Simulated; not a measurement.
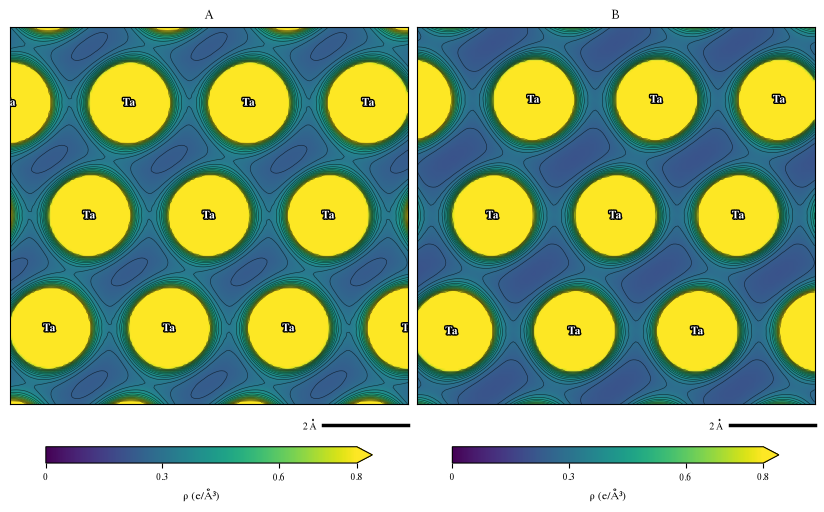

Ta. The valence electron density of two cells that differ in size, on the (101̄) plane of each (indices in the axes of the calculation cell), at one length scale and on one colour scale; one has 17.3 and the other 18.7 Å³ an atom.

Method: Kohn-Sham DFT of a periodic cell, LDA, built-in PAW.

The larger cell:

```yaml
crystal:
  lattice:
    - [-1.67301, 1.67301, 1.67301]
    - [1.67301, -1.67301, 1.67301]
    - [1.67301, 1.67301, -1.67301]
  atoms:
    - { symbol: Ta, position: [0.00000, 0.00000, 0.00000] }
```

The smaller cell: a = 2.821 Å, b = 2.821 Å, c = 2.821 Å, α = 109.47°, β = 109.47°, γ = 109.47°.

Question: Which panel shows the smaller cell, and what does the compression change?

Answer: Panel A is the smaller cell, by 8 % in volume. From the larger cell to the smaller, the shortest Ta–Ta contact goes from 2.90 to 2.82 Å, and the density at its midpoint from 0.29 to 0.33 e/Å³; the pressure goes from −16 to −1.0 GPa.

Timing: of two timed runs behind this (LDA single point), the shorter took 0.55 s of wall time and the longer 0.56 s, on 2 threads of Arm Neoverse V2. The hosts were shared, so the times are rough. The program was a development build.
